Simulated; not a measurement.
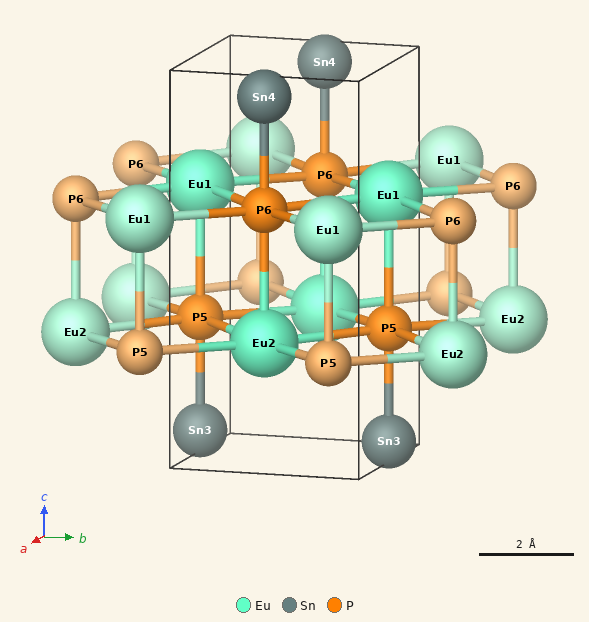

**Figure 1.** The input geometry (ball-and-stick view of the cell of the calculation, seen slightly off an axis; neighbours outside the cell are drawn fainter; atoms are numbered from 1 in the order of the input). An atom can appear more than once, as a periodic image. Near neighbours in the periodic cell (some may lie outside the picture): Eu has 5 P at 2.90 to 3.00 Å; Sn has 1 P at 2.46 Å; P has 5 Eu at 2.90 to 3.00 Å and 1 Sn at 2.46 Å.

**Geometry relaxation, with input and output: EuSnP (part 1 of 3)**

EuSnP (P4/nmm, 6 atoms in the cell), computed with DFT PBE, scalar-relativistic, plane waves, PAW, spin-polarised.

The structure derives from an entry of the Crystallography Open Database. Figures and captions count atoms from 1; the log counts them from 0 in places.

What the program printed:
```
Eu: projections on atomic orbitals take those of the free atom [Kr 4d10] 4f7 5s2 5p6 5d0 6s2, of charge +0.00 (hamiltonian.pseudopotentials.projection_atoms); the dataset's partial waves leave at most 1.0e-3 of an orbital's norm unspanned inside its sphere
Engine: dft, aarch64-unknown-linux-gnu
Pseudopotentials: kind: paw
Pseudopotential: Eu, paw, valence charge 17, recommended cutoff 420 eV (normal), Eu.paw
Pseudopotential: Sn, paw, valence charge 14, recommended cutoff 420 eV (normal), Sn.paw
Pseudopotential: P, paw, valence charge 5, recommended cutoff 420 eV (normal), P.paw
Functional definition: PBE
  parameter kappa = 0.804
  parameter beta = 0.06672455060314922
  exchange = pbe_x(kappa = kappa, mu = beta*pi^2/3)
  correlation = pbe_c(beta = beta)
Crystal: 6 atoms, lattice volume = 155.462 Å³
Basis set: ecut = 420 eV, 3021 PW (Γ), exchange–correlation on 60×60×120 points (8 copies of the dense FFT grid, shifted against one another)
Bands: 52, of which v1, the nominal top of the filled ones, is band 36 counted from 1 (35 counted from 0)
Symmetry: 16 space group operations
Space group: P4/nmm (ITA 129), of the structure as read, at distance tolerance 5.4e-5 Å
Magnetic group: BNS 129.411 (UNI 1071), of the structure as read, at distance tolerance 5.4e-5 Å
k-points: 45 of 256
Non-local potential: Eu, projectors of the file, l = 0: 3, l = 1: 2, l = 2: 2, l = 3: 3
Non-local potential: Sn, projectors of the file, l = 0: 2, l = 1: 2, l = 2: 2, l = 3: 2
Non-local potential: P, projectors of the file, l = 0: 2, l = 1: 2, l = 2: 2
PAW form: soft (Blöchl's): semilocal exchange-correlation on the pseudo side does not see the compensation charge
PAW one-centre angular grid: Eu, 590 points (default); XC on 64 Gauss nodes
PAW one-centre angular grid: Sn, 590 points (default); XC on 64 Gauss nodes
PAW one-centre angular grid: P, 110 points (default); XC on 64 Gauss nodes
Initial density: superposition of atomic densities (chi_scale 0.1, normalization cell)
Starting moments: Σ|m| = 14.6 μB on 2 of 6 sites
Initial wavefunctions: pseudopotential atomic-orbital guess
Functional: x = pbe(κ = 0.804, μ = 0.2195149727645171), c = pbe(β = 0.06672455060314922)
SCF iter   1: F=—  HF=-31094.915866 eV  |F-HF|=—  |Δ(HF+E_count)|=         —  Δρ=2.23e-1 (↑2.23e-1 ↓1.68e-1)  dr2=1.47e1  dr2_m=5.41e1  M=14.323 μB ∫|m|=14.809 μB  β_m=1.00  ethr=3.10e-3  ⟨swp⟩=8.0  Hψ=21247  notcnv=0
preconditioner: auto → Kerker (q_TF=auto, 2.400 Å⁻¹)  [metal: Δε(μ)=0.018 eV  Ē_g=13.443 eV  σ=0.050 eV  W_gap=0.20  n_scr=38 (ndim 8)  ℏωp=24.6 eV  f_vac=0.000  D(μ)=1.94/eV (n_scr^D=8)]
spin=Collinear: Kerker preconditioning applied to the charge; magnetization (m = ρ↑ − ρ↓) channel mixes plain (no charge-response kernel on spin).
SCF iter   2: F=—  HF=-31083.429240 eV  |F-HF|=—  |Δ(HF+E_count)|=    1.15e1  Δρ=2.98e-2 (↑2.98e-2 ↓2.02e-2)  dr2=5.37e0  dr2_m=6.44e-1  M=13.861 μB ∫|m|=14.339 μB  β_m=1.00  ethr=3.10e-3  ⟨swp⟩=3.8  Hψ=12767  notcnv=0  defer=326
SCF iter   3: F=—  HF=-31088.360898 eV  |F-HF|=—  |Δ(HF+E_count)|=    4.93e0  Δρ=9.43e-3 (↑9.43e-3 ↓7.83e-3)  dr2=1.67e0  dr2_m=2.53e-2  M=13.633 μB ∫|m|=14.083 μB  β_m=0.30  ethr=3.10e-3  ⟨swp⟩=3.2  Hψ=8928  notcnv=0  defer=337
SCF iter   4: F=—  HF=-31092.444561 eV  |F-HF|=—  |Δ(HF+E_count)|=    4.08e0  Δρ=8.61e-3 (↑8.61e-3 ↓5.94e-3)  dr2=4.60e-1  dr2_m=1.34e-2  M=13.677 μB ∫|m|=14.151 μB  β_m=1.00  ethr=2.31e-3  ⟨swp⟩=3.3  Hψ=8875  notcnv=0  defer=338
SCF iter   5: F=—  HF=-31095.577478 eV  |F-HF|=—  |Δ(HF+E_count)|=    3.13e0  Δρ=1.21e-2 (↑1.21e-2 ↓4.06e-3)  dr2=1.34e-1  dr2_m=7.80e-2  M=13.373 μB ∫|m|=13.887 μB  β_m=0.30  ethr=6.39e-4  ⟨swp⟩=4.0  Hψ=11175  notcnv=0  defer=343
SCF iter   6: F=—  HF=-31096.798187 eV  |F-HF|=—  |Δ(HF+E_count)|=    1.22e0  Δρ=9.18e-3 (↑9.18e-3 ↓4.22e-3)  dr2=2.89e-1  dr2_m=1.57e-2  M=13.609 μB ∫|m|=14.089 μB  β_m=1.00  ethr=1.86e-4  ⟨swp⟩=3.5  Hψ=9940  notcnv=0  defer=347
SCF iter   7: F=—  HF=-31097.430492 eV  |F-HF|=—  |Δ(HF+E_count)|=   6.32e-1  Δρ=1.31e-2 (↑1.31e-2 ↓1.78e-3)  dr2=2.58e-1  dr2_m=7.29e-2  M=13.308 μB ∫|m|=13.803 μB  β_m=0.30  ethr=1.86e-4  ⟨swp⟩=4.2  Hψ=11298  notcnv=0  defer=349
SCF iter   8: F=—  HF=-31097.621556 eV  |F-HF|=—  |Δ(HF+E_count)|=   1.91e-1  Δρ=3.35e-3 (↑3.35e-3 ↓1.20e-3)  dr2=1.94e-2  dr2_m=3.41e-3  M=13.476 μB ∫|m|=13.986 μB  β_m=1.00  ethr=1.86e-4  ⟨swp⟩=3.1  Hψ=8526  notcnv=0  defer=349
SCF iter   9: F=—  HF=-31097.735527 eV  |F-HF|=—  |Δ(HF+E_count)|=   1.14e-1  Δρ=1.09e-3 (↑1.09e-3 ↓6.79e-4)  dr2=3.54e-3  dr2_m=3.64e-4  M=13.453 μB ∫|m|=13.972 μB  β_m=1.00  ethr=2.70e-5  ⟨swp⟩=2.8  Hψ=9719  notcnv=0  defer=347
SCF iter  10: F=—  HF=-31097.787319 eV  |F-HF|=—  |Δ(HF+E_count)|=   5.18e-2  Δρ=7.43e-4 (↑7.43e-4 ↓3.38e-4)  dr2=1.61e-3  dr2_m=1.21e-4  M=13.449 μB ∫|m|=13.974 μB  β_m=0.30  ethr=4.92e-6  ⟨swp⟩=2.1  Hψ=7440  notcnv=0  defer=347
Mixer restart at iter 10: flushing history
spin-set hold released at iteration 10 (site moments contracting): the magnetisation degrees of freedom join the quasi-Newton model from the next iteration; the mixer history was flushed
SCF iter  11: F=—  HF=-31097.809996 eV  |F-HF|=—  |Δ(HF+E_count)|=   2.27e-2  Δρ=5.89e-4 (↑5.89e-4 ↓3.61e-4)  dr2=1.26e-4  dr2_m=3.10e-4  M=13.435 μB ∫|m|=13.962 μB  β_m=0.53  ethr=2.23e-6  ⟨swp⟩=2.4  Hψ=8550  notcnv=0  defer=347
SCF iter  12: F=—  HF=-31097.835061 eV  |F-HF|=—  |Δ(HF+E_count)|=   2.51e-2  Δρ=4.19e-3 (↑4.19e-3 ↓4.18e-4)  dr2=3.32e-2  dr2_m=5.57e-3  M=13.496 μB ∫|m|=14.015 μB  β_m=0.53  ethr=1.75e-7  ⟨swp⟩=3.1  Hψ=12416  notcnv=0  defer=347
SCF iter  13: F=—  HF=-31097.833168 eV  |F-HF|=—  |Δ(HF+E_count)|=   1.89e-3  Δρ=8.95e-4 (↑8.95e-4 ↓1.92e-4)  dr2=8.40e-4  dr2_m=4.10e-4  M=13.429 μB ∫|m|=13.959 μB  β_m=0.76  ethr=1.75e-7  ⟨swp⟩=3.5  Hψ=10554  notcnv=0  defer=344
SCF iter  14: F=—  HF=-31097.833180 eV  |F-HF|=—  |Δ(HF+E_count)|=   1.22e-5  Δρ=5.58e-4 (↑5.58e-4 ↓5.20e-5)  dr2=4.61e-4  dr2_m=1.24e-4  M=13.431 μB ∫|m|=13.961 μB  β_m=0.88  ethr=1.75e-7  ⟨swp⟩=1.6  Hψ=4936  notcnv=0  defer=342
SCF iter  15: F=—  HF=-31097.833144 eV  |F-HF|=—  |Δ(HF+E_count)|=   3.64e-5  Δρ=2.52e-5 (↑2.52e-5 ↓8.23e-6)  dr2=1.99e-6  dr2_m=2.33e-7  M=13.438 μB ∫|m|=13.967 μB  β_m=0.94  ethr=1.75e-7  ⟨swp⟩=2.0  Hψ=5284  notcnv=0  defer=342
SCF iter  16: F=—  HF=-31097.833144 eV  |F-HF|=—  |Δ(HF+E_count)|=   3.95e-7  Δρ=3.38e-5 (↑3.38e-5 ↓5.26e-6)  dr2=2.99e-6  dr2_m=3.65e-7  M=13.438 μB ∫|m|=13.968 μB  β_m=0.94  ethr=2.76e-9  ⟨swp⟩=2.0  Hψ=5826  notcnv=0  defer=342
SCF iter  17: F=—  HF=-31097.833143 eV  |F-HF|=—  |Δ(HF+E_count)|=   1.36e-7  Δρ=6.32e-6 (↑6.32e-6 ↓1.53e-6)  dr2=1.77e-7  dr2_m=1.34e-8  M=13.438 μB ∫|m|=13.967 μB  β_m=0.81  ethr=2.76e-9  ⟨swp⟩=1.0  Hψ=4343  notcnv=0  defer=342
SCF iter  18: F=-31097.833143 eV  HF=-31097.833143 eV  |F-HF|=1.33e-8  |Δ(HF+E_count)|=   1.47e-8  Δρ=1.12e-6 (↑1.12e-6 ↓1.09e-6)  dr2=1.75e-8  dr2_m=1.02e-9  M=13.438 μB ∫|m|=13.967 μB  ethr=1.39e-10  ⟨swp⟩=20.9  Hψ=39428  notcnv=0
SCF 1 converged in 18 iterations: F = -31097.833143 eV  dr2 = 1.75e-8
  greatest PAW one-centre occupation: 1.000 electrons in one spin orbital (limit 2), on the Eu atom at site 1 (counted from 0), in its partial waves of l = 0
relax step   1: F+E_penalty+E_count = -31097.83314344 eV  Δ(F+E_penalty+E_count) = +0.000e0 eV  max|allowed force component| = 3.712e-1 eV/Å  Δτ_max = 0.0000 Å  P = +1.435 GPa  Ω = 155.462 Å³  (18 SCF iters, dr2 threshold 1.00e-7 eV, accepted)
Crystal: 6 atoms, lattice volume = 161.119 Å³
Basis set: ecut = 420 eV, 3133 PW (Γ), exchange–correlation on 60×60×120 points (8 copies of the dense FFT grid, shifted against one another)
Initial density: handed on by an earlier stage of this run
Starting moments: Σ|m| = 14.6 μB on 2 of 6 sites; this step starts from the density that it was given
Initial wavefunctions: those handed on with the density
iter 1 solved again at ethr=6.27e-5 eV; its pass at ethr=3.10e-3 eV (dr2=4.52e-2 eV) is discarded
SCF iter   1: F=—  HF=-31097.331064 eV  |F-HF|=—  |Δ(HF+E_count)|=         —  Δρ=2.73e-2 (↑2.73e-2 ↓2.31e-2)  dr2=4.56e-2  dr2_m=9.36e-1  M=13.350 μB ∫|m|=13.939 μB  β_m=0.30  ethr=6.27e-5  ⟨swp⟩=2.3  Hψ=28683  notcnv=0
preconditioner: auto → Kerker (q_TF=auto, 2.386 Å⁻¹)  [metal: Δε(μ)=0.009 eV  Ē_g=14.611 eV  σ=0.050 eV  W_gap=0.10  n_scr=38 (ndim 8)  ℏωp=24.1 eV  f_vac=0.000  D(μ)=3.06/eV (n_scr^D=16)]
spin=Collinear: Kerker preconditioning applied to the charge; magnetization (m = ρ↑ − ρ↓) channel mixes plain (no charge-response kernel on spin).
SCF iter   2: F=—  HF=-31097.580881 eV  |F-HF|=—  |Δ(HF+E_count)|=   2.50e-1  Δρ=1.95e-2 (↑1.95e-2 ↓1.69e-2)  dr2=1.99e-2  dr2_m=4.87e-1  M=13.356 μB ∫|m|=13.946 μB  β_m=0.65  ethr=6.27e-5  ⟨swp⟩=2.1  Hψ=9160  notcnv=0
SCF iter   3: F=—  HF=-31097.857233 eV  |F-HF|=—  |Δ(HF+E_count)|=   2.76e-1  Δρ=3.05e-3 (↑3.05e-3 ↓6.70e-4)  dr2=1.84e-2  dr2_m=3.80e-3  M=13.336 μB ∫|m|=13.918 μB  β_m=0.58  ethr=2.76e-5  ⟨swp⟩=3.3  Hψ=11999  notcnv=0
SCF iter   4: F=—  HF=-31097.856234 eV  |F-HF|=—  |Δ(HF+E_count)|=   9.99e-4  Δρ=2.06e-3 (↑2.06e-3 ↓5.51e-4)  dr2=6.98e-3  dr2_m=1.58e-3  M=13.390 μB ∫|m|=13.980 μB  β_m=0.53  ethr=2.56e-5  ⟨swp⟩=2.6  Hψ=6910  notcnv=0
SCF iter   5: F=—  HF=-31097.855654 eV  |F-HF|=—  |Δ(HF+E_count)|=   5.80e-4  Δρ=6.44e-4 (↑6.44e-4 ↓2.58e-4)  dr2=7.21e-4  dr2_m=1.64e-4  M=13.373 μB ∫|m|=13.965 μB  β_m=0.76  ethr=9.69e-6  ⟨swp⟩=1.7  Hψ=5512  notcnv=0
SCF iter   6: F=—  HF=-31097.855595 eV  |F-HF|=—  |Δ(HF+E_count)|=   5.96e-5  Δρ=2.71e-4 (↑2.71e-4 ↓7.99e-5)  dr2=1.38e-4  dr2_m=2.44e-5  M=13.370 μB ∫|m|=13.962 μB  β_m=0.88  ethr=1.00e-6  ⟨swp⟩=1.9  Hψ=5557  notcnv=0
SCF iter   7: F=—  HF=-31097.855844 eV  |F-HF|=—  |Δ(HF+E_count)|=   2.50e-4  Δρ=1.77e-4 (↑1.77e-4 ↓2.42e-5)  dr2=8.80e-5  dr2_m=1.14e-5  M=13.365 μB ∫|m|=13.957 μB  β_m=0.80  ethr=1.92e-7  ⟨swp⟩=2.0  Hψ=6320  notcnv=0
SCF iter   8: F=—  HF=-31097.855840 eV  |F-HF|=—  |Δ(HF+E_count)|=   4.21e-6  Δρ=9.07e-5 (↑9.07e-5 ↓1.32e-5)  dr2=2.30e-5  dr2_m=2.95e-6  M=13.366 μB ∫|m|=13.958 μB  β_m=0.53  ethr=1.22e-7  ⟨swp⟩=1.0  Hψ=4693  notcnv=0
SCF iter   9: F=—  HF=-31097.855838 eV  |F-HF|=—  |Δ(HF+E_count)|=   2.08e-6  Δρ=8.52e-6 (↑8.52e-6 ↓5.72e-6)  dr2=7.67e-7  dr2_m=1.17e-8  M=13.367 μB ∫|m|=13.959 μB  β_m=0.76  ethr=3.19e-8  ⟨swp⟩=1.4  Hψ=4925  notcnv=0
iter 10 did not close the SCF: its close was put off until two iterations running show no level that it waits for move by more than its bar (scf_convergence_deferred on its scf_iter line)
SCF iter  10: F=-31097.855838 eV  HF=-31097.855838 eV  |F-HF|=3.03e-8  |Δ(HF+E_count)|=   1.68e-8  Δρ=3.42e-6 (↑3.42e-6 ↓1.98e-6)  dr2=5.11e-8  dr2_m=4.72e-9  M=13.368 μB ∫|m|=13.960 μB  β_m=0.85  ethr=8.33e-10  ⟨swp⟩=15.2  Hψ=39774  notcnv=0
iter 11 did not close the SCF: its close was put off until two iterations running show no level that it waits for move by more than its bar (scf_convergence_deferred on its scf_iter line)
SCF iter  11: F=-31097.855838 eV  HF=-31097.855838 eV  |F-HF|=1.67e-8  |Δ(HF+E_count)|=  4.33e-10  Δρ=2.58e-6 (↑2.58e-6 ↓6.43e-7)  dr2=1.90e-8  dr2_m=2.42e-9  M=13.368 μB ∫|m|=13.960 μB  β_m=0.92  ethr=7.10e-11  ⟨swp⟩=7.7  Hψ=29456  notcnv=0
SCF iter  12: F=-31097.855838 eV  HF=-31097.855838 eV  |F-HF|=8.95e-10  |Δ(HF+E_count)|=   1.12e-9  Δρ=8.23e-7 (↑8.23e-7 ↓2.70e-7)  dr2=1.80e-9  dr2_m=2.76e-10  M=13.368 μB ∫|m|=13.960 μB  ethr=2.64e-11  ⟨swp⟩=7.6  Hψ=28284  notcnv=0
SCF 2 converged in 12 iterations: F = -31097.855838 eV  dr2 = 1.80e-9
  greatest PAW one-centre occupation: 0.999 electrons in one spin orbital (limit 2), on the Eu atom at site 1 (counted from 0), in its partial waves of l = 0
relax step   2: F+E_penalty+E_count = -31097.85583807 eV  Δ(F+E_penalty+E_count) = -2.269e-2 eV  max|allowed force component| = 4.598e-2 eV/Å  Δτ_max = 0.0468 Å  P = -0.456 GPa  Ω = 161.119 Å³  energy of the carried Pulay correction = -1.795e-3 eV  (12 SCF iters, dr2 threshold 6.00e-7 eV, accepted)
Crystal: 6 atoms, lattice volume = 159.576 Å³
Basis set: ecut = 420 eV, 3117 PW (Γ), exchange–correlation on 60×60×120 points (8 copies of the dense FFT grid, shifted against one another)
iter 1 solved again at ethr=9.29e-6 eV; its pass at ethr=3.10e-3 eV (dr2=6.69e-3 eV) is discarded
```

The PBE cell relaxation behind this (6 atoms in its input) took 54 s on 8 threads of Arm Neoverse V2, with a peak memory of 1.1 GiB. Command: `dft run input.yaml --threads 8 --pin off --max-ram 14336MiB --backend cpu --events-out ev --progress --plain --runs-dir out`. The host was shared, so the time is rough. The program was a development build.
